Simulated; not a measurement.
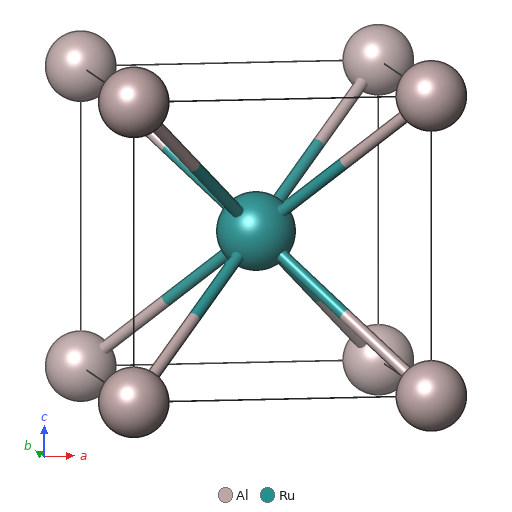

System: AlRu, space group Pm-3m (No. 221). The picture shows the cell.

Starting cell:
```xyz
2
Lattice="2.9825 0.0000 0.0000 0.0000 2.9825 0.0000 0.0000 0.0000 2.9825" Properties=species:S:1:pos:R:3 pbc="T T T"
Al    0.0000    0.0000    0.0000
Ru    1.4912    1.4912    1.4912
```

Computed with an electronic-structure code: energy, stress and cell of a relaxed crystal along a series of strains, atoms and what the cell freedom names relaxed within the symmetry; plane waves with PAW datasets, Γ-centred k mesh; energies extrapolated to zero smearing. Level: r2SCAN, no spin polarisation.

wave cutoff 500 eV; k mesh 18×18×18; occupations Gaussian; smearing width 0.1 eV; strain kind uniaxial along a; cell freedom lengths b and c free, angles held.

What does the calculation give for the energy change against strain? The strain takes the values −4.5, −3.0, −1.5, 0.0, 1.5, 3.0, 4.5 %.

The energy rises on both sides of the starting structure, which is therefore a minimum along this path. The energy change is 23.37 meV/atom at strain −4.5 % and 19.50 meV/atom at 4.5 %; the lowest computed point is at strain 0.0 % (0.00 meV/atom). The solid is metallic at every point.

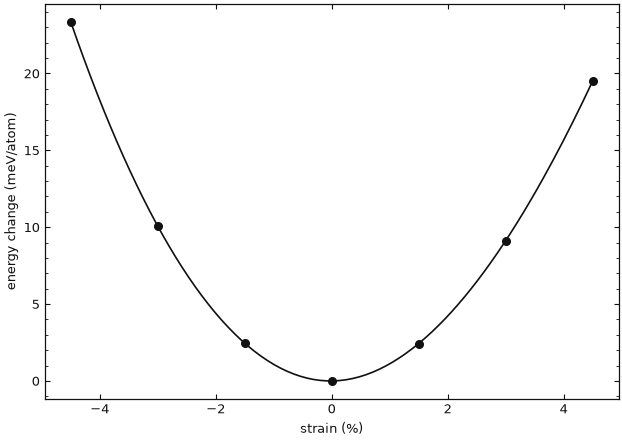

Wall times with 2 atoms in the input: r2SCAN single point, 10 s on one thread of Arm Neoverse V1; r2SCAN cell relaxation (6 runs), 1.7 to 2.1 min each on one thread of Intel Xeon Platinum 8259CL (Skylake/Cascade Lake). Each time covers all that its run computed. The hosts were shared, and the program was a development build.
